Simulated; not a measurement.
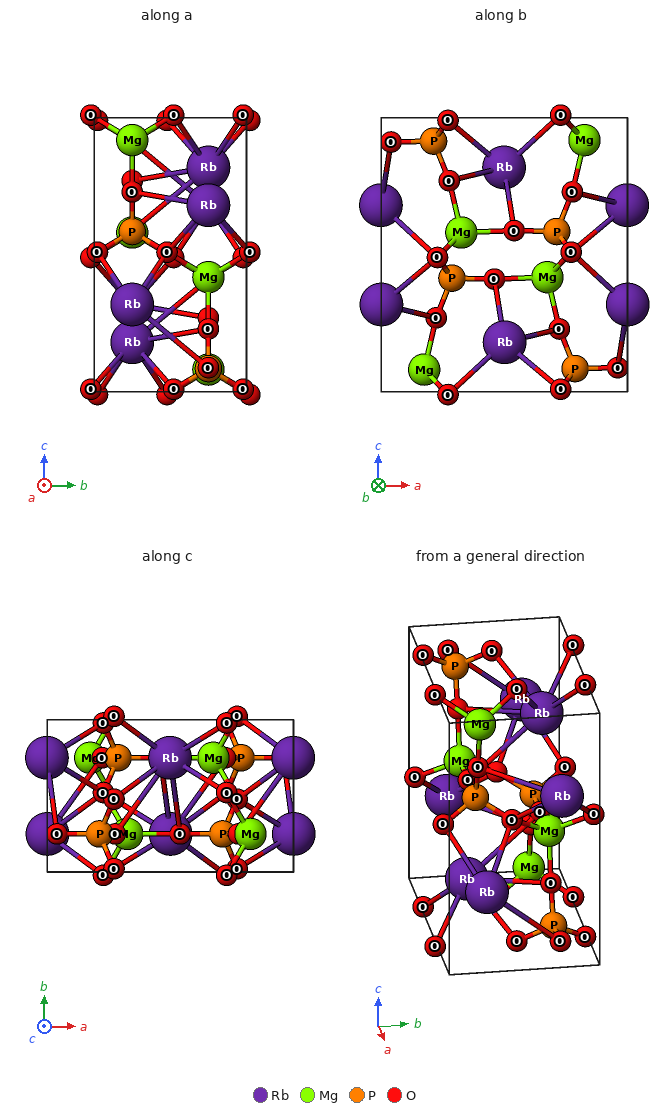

View along the a axis, along the b axis, along the c axis and from a general direction, drawn as a ball-and-stick model. The lines enclose the conventional unit cell; boundary atoms appear with their images.

Size of the cell: a = 8.920 Å, b = 5.517 Å, c = 9.927 Å, α = 90.00°, β = 90.00°, γ = 90.00°.

Bonds shown: Mg–O up to 2.44 Å, O–P up to 2.01 Å, O–Rb up to 3.72 Å (cut-off distances).

Question: Formula?

Answer: RbMgPO4. The cell holds 4 Rb, 4 Mg, 4 P, 16 O, counting shared atoms by their share.

Question: Which atoms are bonded to Mg?

Answer: Four O in a distorted tetrahedral arrangement at about 1.9 Å.

Question: Describe the connectivity.

Answer: The bonds build a three-dimensional framework.

The model was built from a structure listed in the Materials Project. Earlier steps of the study may have refined or changed the cell and positions. It went into a calculation with the program.

Cost: the run behind this (28 atoms in its input) took 87 s (wall time) on one thread of Arm Neoverse V2. The host was shared with other jobs. The program was a development build.
